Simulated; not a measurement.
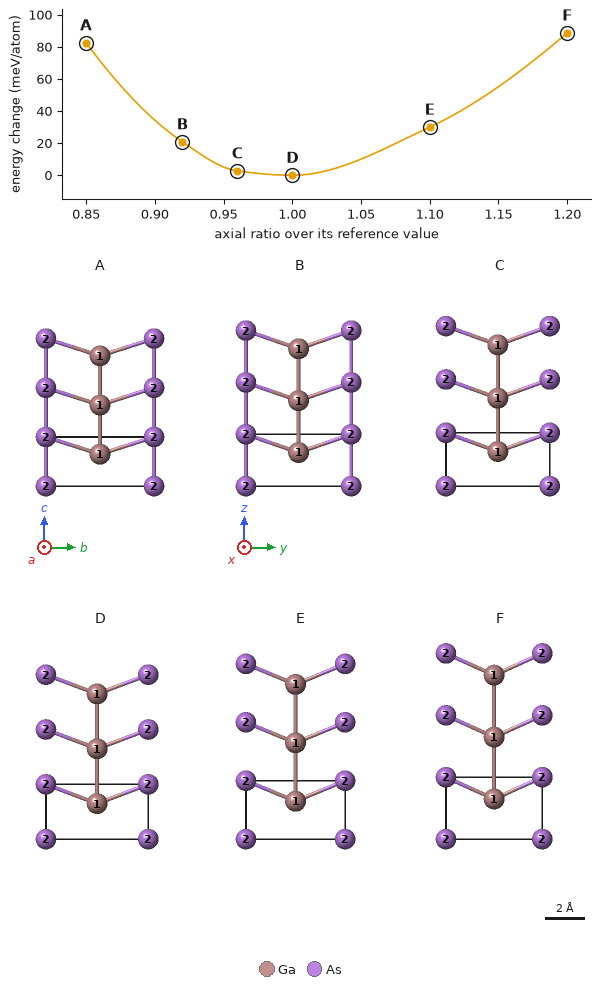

A scan of solid GaAs (Pmm2): the ratio of the cell's length along z to its lengths across, counted as 1 for the reference, is changed at fixed volume (a c/a path), with the atoms kept at their fractional coordinates. x, y and z are the Cartesian axes of the input. The lettered frames are marked on the plot. The picture is a ball-and-stick view of the cell of the calculation, repeated 3 × 1 × 3 with one cell outlined, seen along the a axis.

Method: DFT PBE, scalar-relativistic, plane waves, PAW. Set-up: plane-wave cutoff 420 eV; k-point mesh 20 × 10 × 18; occupations gaussian; smearing width 0.15 eV; no spin polarisation. Energies (free energies at the smearing named) are counted from the cell as listed in its source, which wasn't relaxed.

Read off the main features of the energy profile.

Answer. Of the computed points the lowest is at the relative ratio 1.00, 0.0 meV/atom. The distortion keeps the space group Pmm2. At the relative ratio 1.20 the cell of the drawing goes a 2.675 → 2.517 Å, b 5.269 → 4.959 Å, c 2.822 → 3.187 Å.

The computed points:

```csv
axial ratio over its reference value,energy change (meV/atom)
0.85,82.6
0.92,20.9
0.96,2.7
1.00,0.0
1.10,30.0
1.20,88.7
```

Timing: 6 of the runs behind this (PBE single point; inputs of 2 atoms) needed 47 to 61 s of wall time each (median 58 s), on one thread of AMD EPYC (Zen 3). Launch command: `dft run input.yaml --threads 1 --pin off --max-ram 2560MiB --backend cpu --events-out ev --progress --plain --runs-dir out`. The hosts were shared with other jobs. The program was a development build.
